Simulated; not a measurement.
**Geometry relaxation of AlCu₃ (part 2 of 2)**

Continued. System: AlCu₃ (Pm-3m, 4 atoms in the cell). Method: DFT LDA, scalar-relativistic, plane waves, PAW, no spin polarisation; cutoff 420 eV, 12×12×12 k-mesh, Fermi–Dirac smearing of 0.15 eV. The structure derives from a Materials Project entry. It belongs to a series of runs on one base structure; here: relaxed under LDA.

Geometry of the input (Å; fractional positions):
```
3.6874  0.0000  0.0000
0.0000  3.6874  0.0000
0.0000  0.0000  3.6874
Al 0.0000  0.0000  0.0000
Cu 0.5000  0.5000  0.0000
Cu 0.5000  0.0000  0.5000
Cu 0.0000  0.5000  0.5000
```

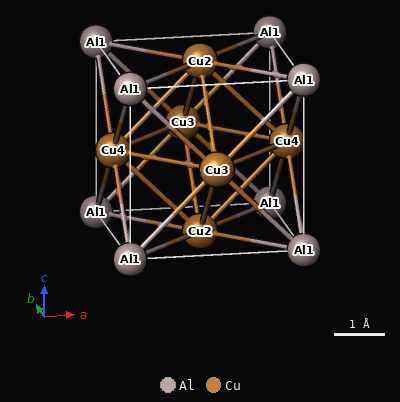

Figure 1. The geometry at step 3 of the log (ball-and-stick view of the cell of the calculation, seen slightly off an axis; atoms are numbered from 1 in the order of the input).

### Log, continued
```
SCF iter   1: F=—  HF=-20180.879426 eV  |F-HF|=—  |Δ(HF+E_count)|=         —  Δρ=1.23e-4  dr2=4.85e-6  ethr=8.62e-9  ⟨swp⟩=1.1  Hψ=10179  notcnv=0
preconditioner: auto → Kerker (q_TF=auto, 2.849 Å⁻¹)  [metal: Δε(μ)=0.051 eV  Ē_g=9.269 eV  σ=0.150 eV  W_gap=0.09  n_scr=18 (ndim 8)  ℏωp=32.8 eV  f_vac=0.001  D(μ)=1.12/eV (n_scr^D=6)]
SCF iter   2: F=—  HF=-20180.879425 eV  |F-HF|=—  |Δ(HF+E_count)|=   8.86e-7  Δρ=2.26e-5  dr2=2.51e-7  ethr=8.08e-9  ⟨swp⟩=2.1  Hψ=3953  notcnv=0
SCF iter   3: F=—  HF=-20180.879425 eV  |F-HF|=—  |Δ(HF+E_count)|=   1.19e-7  Δρ=1.71e-5  dr2=1.42e-7  ethr=4.18e-10  ⟨swp⟩=2.0  Hψ=4223  notcnv=0
SCF iter   4: F=—  HF=-20180.879425 eV  |F-HF|=—  |Δ(HF+E_count)|=   2.14e-8  Δρ=4.83e-6  dr2=5.31e-9  ethr=2.37e-10  ⟨swp⟩=2.0  Hψ=4072  notcnv=0
iter 5 did not close the SCF: its close was put off for the readings that it lacked (scf_convergence_deferred on its scf_iter line)
SCF iter   5: F=-20180.879425 eV  HF=-20180.879425 eV  |F-HF|=2.55e-10  |Δ(HF+E_count)|=   5.62e-9  Δρ=8.70e-7  dr2=4.33e-10  ethr=8.85e-12  ⟨swp⟩=2.0  Hψ=5544  notcnv=0
SCF iter   6: F=-20180.879425 eV  HF=-20180.879425 eV  |F-HF|=2.91e-11  |Δ(HF+E_count)|=  4.00e-11  Δρ=1.73e-7  dr2=2.81e-11  ethr=1.00e-12  ⟨swp⟩=1.3  Hψ=8044  notcnv=0
SCF 5 converged in 6 iterations: F = -20180.879425 eV  dr2 = 2.81e-11
relax step   5: F+E_penalty+E_count = -20180.87942524 eV  Δ(F+E_penalty+E_count) = -8.589e-6 eV  max|allowed force component| = 9.236e-30 eV/Å  Δτ_max = 0.0000 Å  P = -0.001 GPa  Ω = 46.253 Å³  energy of the carried Pulay correction = +2.008e-3 eV  (6 SCF iters, dr2 threshold 5.21e-9 eV, accepted)
Initial wavefunctions: pseudopotential atomic-orbital guess (no wavefunctions were taken with the density)
iter 1 solved again at ethr=8.73e-9 eV; its pass at ethr=3.10e-3 eV (dr2=5.24e-6 eV) is discarded
SCF iter   1: F=—  HF=-20180.877517 eV  |F-HF|=—  |Δ(HF+E_count)|=         —  Δρ=1.75e-4  dr2=1.70e-6  ethr=8.73e-9  ⟨swp⟩=3.2  Hψ=18935  notcnv=0
preconditioner: auto → Kerker (q_TF=auto, 2.849 Å⁻¹)  [metal: Δε(μ)=0.052 eV  Ē_g=9.270 eV  σ=0.150 eV  W_gap=0.09  n_scr=18 (ndim 8)  ℏωp=32.8 eV  f_vac=0.001  D(μ)=1.12/eV (n_scr^D=6)]
SCF iter   2: F=—  HF=-20180.877517 eV  |F-HF|=—  |Δ(HF+E_count)|=   7.81e-9  Δρ=8.37e-5  dr2=6.06e-7  ethr=2.83e-9  ⟨swp⟩=2.3  Hψ=4763  notcnv=0
SCF iter   3: F=—  HF=-20180.877517 eV  |F-HF|=—  |Δ(HF+E_count)|=   2.80e-8  Δρ=3.69e-5  dr2=1.04e-7  ethr=1.01e-9  ⟨swp⟩=1.0  Hψ=3024  notcnv=0
SCF iter   4: F=—  HF=-20180.877517 eV  |F-HF|=—  |Δ(HF+E_count)|=   1.19e-8  Δρ=3.06e-6  dr2=3.33e-9  ethr=1.73e-10  ⟨swp⟩=2.0  Hψ=5296  notcnv=0
SCF iter   5: F=—  HF=-20180.877517 eV  |F-HF|=—  |Δ(HF+E_count)|=   1.07e-9  Δρ=8.20e-7  dr2=1.24e-10  ethr=5.56e-12  ⟨swp⟩=2.0  Hψ=4264  notcnv=0
SCF iter   6: F=—  HF=-20180.877517 eV  |F-HF|=—  |Δ(HF+E_count)|=  1.49e-10  Δρ=1.48e-7  dr2=1.17e-11  ethr=1.00e-12  ⟨swp⟩=1.0  Hψ=3024  notcnv=0
SCF iter   7: F=-20180.877517 eV  HF=-20180.877517 eV  |F-HF|=7.28e-12  |Δ(HF+E_count)|=  3.64e-12  Δρ=3.44e-8  dr2=9.15e-13  ethr=1.00e-12  ⟨swp⟩=4.5  Hψ=11059  notcnv=0
SCF 6 converged in 7 iterations: F = -20180.877517 eV  dr2 = 9.15e-13
relax step   6: F+E_penalty+E_count = -20180.87751724 eV  Δ(F+E_penalty+E_count) = +1.908e-3 eV  max|allowed force component| = 1.558e-29 eV/Å  Δτ_max = 0.0000 Å  P = -0.003 GPa  Ω = 46.253 Å³  stress off target by 2.78e-3 GPa  SCF on the basis re-selected at this cell (its energy is not comparable with the rows above)  (7 SCF iters)
basis re-selected at this cell: Δ(F+E_penalty+E_count) = +1.908e-3 eV, ΔP = -0.002 GPa vs the last step (what re-selecting the basis moved, of the pressure what is left beyond the Pulay correction that the steps carried, after the strain that the cell walked since its last selection, with what the two solves' SCF thresholds leave and, on support functions, any second-order correction that the steps lacked; it is no measure of the basis error at this ecutwfc). The dense FFT grid was sized anew with the basis: this SCF ran on 24×24×24 points, the steps before it on 25×25×25, so part of this shift can come from that change (see relax.cell in the input reference). This SCF's stress stands 2.78e-3 GPa from its target on what of the cell is left free (relax.cell.stress_tol is 1.00e-2 GPa) and its largest allowed force component is 1.56e-29 eV/Å (relax.f_tol is 1.00e-3 eV/Å): within both
SCF converged after 7 iterations
Free energy (F): -20180.877517 eV
Harris-Foulkes:  -20180.877517 eV  (|F-HF|=7.28e-12)
Internal energy: -20180.793611 eV  (E = F + TS)
E sigma→0 (E₀):  -20180.835564 eV
Entropy (-TS):   -0.083907 eV (-20.977 meV/atom)
Fermi energy:    15.900952 eV
--- Per-component energies (eV) ---
  E_band       = -1125.760897
  E_kinetic    = 929.777184
  E_local      = -13740.863561  (includes V_loc(G=0)·N_el)
  E_nonlocal   = 1187.394747
  E_hartree    = 6114.858419
  E_xc         = -310.858402
  E_vxc        = -381.486040  (∫ρ·V_xc dr)
  E_paw        = -5217.725317  (= ΣΔE_a)
  E_vpaw       = -1350.300839  (= ΣTr[D̂ρ^β])
  E_aug_tail   = 0.000676  (compensation charges beyond the density's cutoff)
  E_ewald      = -9144.782052
  E_core_change = 1.404697  (= ΣΔE_core)
  E_smearing   = -0.083907  (= −TS)
  E_closure    = -0.000000  (closes the sum)
  Σ components = -20180.877517   (vs F -20180.877517, Δ=0.00e0)
--- Forces (eV/Å), atoms counted from 1 ---
  atom   1  Al     0.00000000     0.00000000     0.00000000
  atom   2  Cu     0.00000000     0.00000000     0.00000000
  atom   3  Cu     0.00000000     0.00000000     0.00000000
  atom   4  Cu     0.00000000     0.00000000     0.00000000
  max |Σ_I F_I| component: 3.02e-29 eV/Å
--- Stress (GPa, compression-positive) ---
       -0.002783      -0.000000      -0.000000
       -0.000000      -0.002783      -0.000000
       -0.000000      -0.000000      -0.002783
  P = ⅓ Tr σ = -0.0028 GPa (-0.028 kbar)
--- Band table (eV; the first three rows and the last of 84) ---
  k-point 0: bands = ["-96.5753", "-96.5596", "-96.5596", "-54.4345", "-54.4345", "-54.4345", "-54.4117", "-54.4117", "-54.4117", "-54.2836", "-54.2836", "-54.2836", "4.8629", "10.1846", "10.7896", "10.7896", "11.0621", "11.0621", "11.0621", "12.5671", "12.5671", "12.5671", "13.2647", "13.2647", "13.5127", "13.7626", "13.7626", "13.7626", "15.5269", "15.5269", "15.5269", "20.4151", "20.4151", "21.2340", "26.5876", "26.5876"]
  k-point 1: bands = ["-96.5751", "-96.5598", "-96.5596", "-54.4340", "-54.4340", "-54.4339", "-54.4119", "-54.4119", "-54.4117", "-54.2843", "-54.2839", "-54.2839", "4.9461", "10.2088", "10.7548", "10.8353", "11.0751", "11.0751", "11.0790", "12.5411", "12.5411", "12.5496", "13.2309", "13.2656", "13.4879", "13.6391", "13.6391", "13.7627", "15.0702", "15.7420", "15.7420", "20.4295", "20.7392", "21.5734", "26.1228", "26.1228"]
  k-point 2: bands = ["-96.5744", "-96.5605", "-96.5596", "-54.4324", "-54.4324", "-54.4320", "-54.4124", "-54.4124", "-54.4118", "-54.2865", "-54.2849", "-54.2849", "5.1945", "10.2432", "10.6520", "10.9672", "11.1128", "11.1128", "11.1272", "12.4686", "12.4686", "12.4999", "13.1256", "13.2654", "13.3833", "13.3833", "13.4165", "13.7629", "14.1617", "16.2722", "16.2722", "20.4729", "21.0017", "22.8584", "24.8604", "24.8604"]
  k-point 83: bands = ["-96.5648", "-96.5648", "-96.5648", "-54.4519", "-54.4519", "-54.4519", "-54.3837", "-54.3837", "-54.3837", "-54.3634", "-54.2619", "-54.2619", "9.1591", "10.4818", "10.4818", "10.4818", "12.0423", "12.0423", "12.0423", "12.6826", "12.6826", "12.6826", "12.7967", "12.7967", "12.8076", "12.8076", "12.8076", "13.5802", "13.5802", "13.5802", "14.2935", "17.3857", "17.7144", "17.7144", "17.7144", "32.7003"]
--- Relaxed structure (5 steps of the walk, 5 accepted, 1 SCFs on fresh bases) ---
  F+E_penalty+E_count = -20180.87751724 eV   max|allowed force component| = 1.558e-29 eV/Å   (the final SCF, on the basis selected at the relaxed cell)
  cell:  # Å, volume = 46.2528 Å³
    - [3.5895989799438386, 6.409735596163769e-34, -5.466832394224186e-34]
    - [8.335665540551005e-34, 3.5895989799438386, -6.419766481290786e-35]
    - [-4.182879097966028e-34, -6.419766481290786e-35, 3.5895989799438386]
  atoms:
    - { symbol: Al, position: [2.5026810296590483e-35, -1.0609191321402747e-35, 1.22413746017601e-36] }
    - { symbol: Cu, position: [0.5, 0.5, 1.3601527334483343e-37] }
    - { symbol: Cu, position: [0.5, 3.53639710712369e-36, 0.5] }
    - { symbol: Cu, position: [-5.4406109340599295e-36, 0.5, 0.5] }
```

### Trajectory as extended XYZ (Å, eV, eV/Å), 6 frames, from step=1 to step=6
```
4
Lattice="3.6874 0.0000 0.0000 0.0000 3.6874 0.0000 0.0000 0.0000 3.6874" Properties=species:S:1:pos:R:3:forces:R:3 step=1 energy=-20180.73156 pressure_GPa=-11.14
Al    0.0000    0.0000    0.0000    0.0000   0.0000   0.0000
Cu    1.8437    1.8437    0.0000    0.0000   0.0000   0.0000
Cu    1.8437    0.0000    1.8437    0.0000   0.0000   0.0000
Cu    0.0000    1.8437    1.8437    0.0000   0.0000   0.0000
4
Lattice="3.6248 0.0000 0.0000 0.0000 3.6248 0.0000 0.0000 0.0000 3.6248" Properties=species:S:1:pos:R:3:forces:R:3 step=2 energy=-20180.85851 pressure_GPa=-4.57
Al    0.0000    0.0000    0.0000    0.0000   0.0000   0.0000
Cu    1.8124    1.8124    0.0000    0.0000   0.0000   0.0000
Cu    1.8124    0.0000    1.8124    0.0000   0.0000   0.0000
Cu    0.0000    1.8124    1.8124    0.0000   0.0000   0.0000
4
Lattice="3.5837 0.0000 0.0000 0.0000 3.5837 0.0000 0.0000 0.0000 3.5837" Properties=species:S:1:pos:R:3:forces:R:3 step=3 energy=-20180.87896 pressure_GPa=0.83
Al    0.0000    0.0000    0.0000    0.0000   0.0000   0.0000
Cu    1.7919    1.7919    0.0000    0.0000   0.0000   0.0000
Cu    1.7919    0.0000    1.7919    0.0000   0.0000   0.0000
Cu    0.0000    1.7919    1.7919    0.0000   0.0000   0.0000
4
Lattice="3.5899 0.0000 0.0000 0.0000 3.5899 0.0000 0.0000 0.0000 3.5899" Properties=species:S:1:pos:R:3:forces:R:3 step=4 energy=-20180.87942 pressure_GPa=-0.05
Al    0.0000    0.0000    0.0000    0.0000   0.0000   0.0000
Cu    1.7950    1.7950    0.0000    0.0000   0.0000   0.0000
Cu    1.7950    0.0000    1.7950    0.0000   0.0000   0.0000
Cu    0.0000    1.7950    1.7950    0.0000   0.0000   0.0000
4
Lattice="3.5896 0.0000 0.0000 0.0000 3.5896 0.0000 0.0000 0.0000 3.5896" Properties=species:S:1:pos:R:3:forces:R:3 step=5 energy=-20180.87942 pressure_GPa=-0.00
Al    0.0000    0.0000    0.0000    0.0000   0.0000   0.0000
Cu    1.7948    1.7948    0.0000    0.0000   0.0000   0.0000
Cu    1.7948    0.0000    1.7948    0.0000   0.0000   0.0000
Cu    0.0000    1.7948    1.7948    0.0000   0.0000   0.0000
4
Lattice="3.5896 0.0000 0.0000 0.0000 3.5896 0.0000 0.0000 0.0000 3.5896" Properties=species:S:1:pos:R:3:forces:R:3 step=6 energy=-20180.87752 pressure_GPa=-0.00
Al    0.0000    0.0000    0.0000    0.0000   0.0000   0.0000
Cu    1.7948    1.7948    0.0000    0.0000   0.0000   0.0000
Cu    1.7948    0.0000    1.7948    0.0000   0.0000   0.0000
Cu    0.0000    1.7948    1.7948    0.0000   0.0000   0.0000
```

### Results in brief

```json
{"quantity": "outcome", "value": "converged"}
{"quantity": "space group (tolerance 0.01 Å)", "value": "Pm-3m (221)"}
{"quantity": "electrons treated", "value": "60"}
{"quantity": "free energy", "value": "−20180.8775 eV"}
{"quantity": "Fermi energy", "value": "15.901 eV"}
{"quantity": "gap on the k-point mesh", "value": "none (metallic)"}
{"quantity": "pressure", "value": "0.00 GPa"}
{"quantity": "final volume", "value": "46.25 Å³"}
{"quantity": "largest force (length of the vector) at the end", "value": "under 0.001 eV/Å"}
{"quantity": "final cell", "value": "a = 3.590 Å, b = 3.590 Å, c = 3.590 Å, α = 90.00°, β = 90.00°, γ = 90.00°"}
{"quantity": "hardware", "value": "1 thread of Intel Xeon (Sapphire Rapids), 32 GiB of memory available, shared host"}
{"quantity": "wall time", "value": "45 s"}
{"quantity": "peak memory", "value": "0.47 GiB"}
```

Results are sensitive to the k-point mesh.
